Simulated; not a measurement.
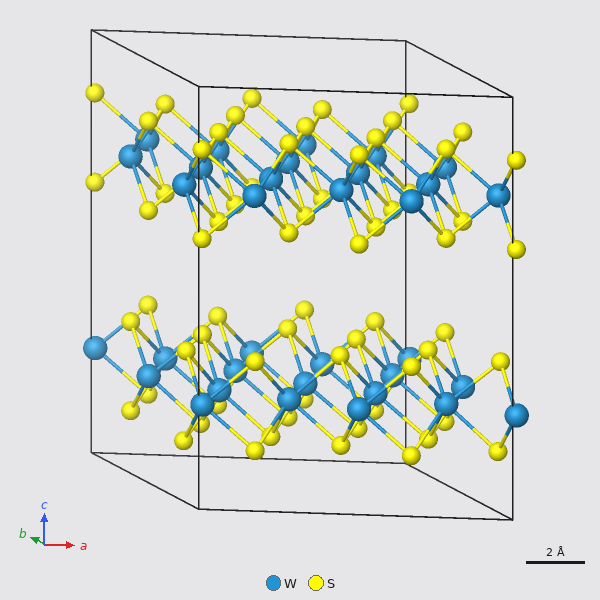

A ball-and-stick rendering, viewed slightly off an axis. Atoms at the boundary of the supercell (the box) are drawn once for each face, edge or corner they touch. The host is WS$_{2}$, in a cell of 72 sites, and the cell carries a charge of -1.

### What imperfection does the supercell contain?

A sulfur vacancy. Around the empty site lie three W at about 2.4 Å.

Method: DFT PBE, scalar-relativistic, plane waves, PAW; a cutoff energy of 420 eV, 2×2×2 k-mesh, Gaussian smearing of 0.01 eV, collinear spins.

### Is there a net spin in the supercell?

Yes, a net moment of 1.0 μB per cell in this solution, though bands are partly filled on the k-mesh, so it needn't be a moment of the defect.

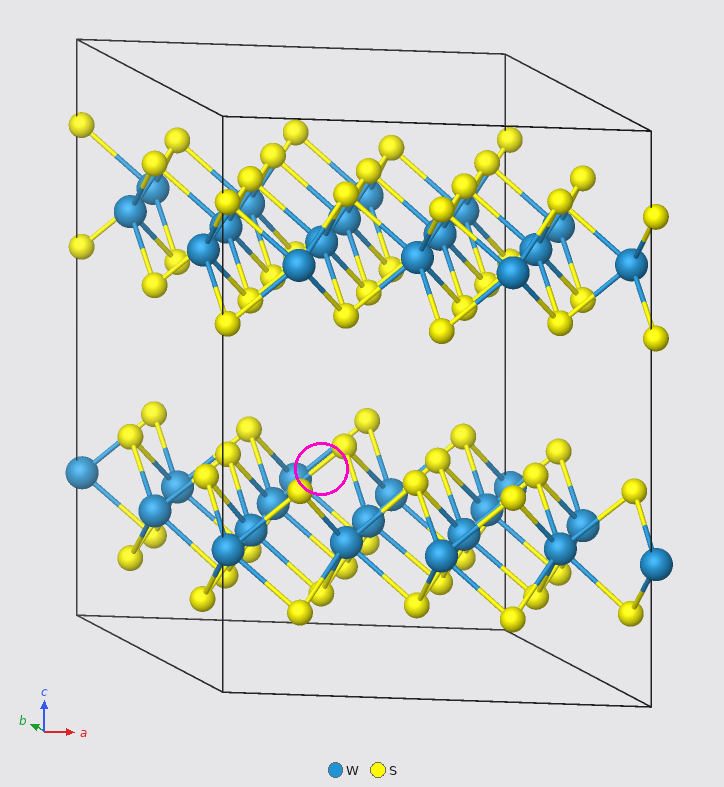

The same cell with a ring at the defect's site.

The atoms were relaxed in the host's cell with DFT PBE, scalar-relativistic, plane waves, PAW.

The PBE relaxation behind this (71 atoms in its input) needed 8.4 min of wall time on 8 threads of Intel Xeon Platinum 8488C (Sapphire Rapids), with a peak memory of 16 GiB. The machine was shared with other jobs. The program was a development build.
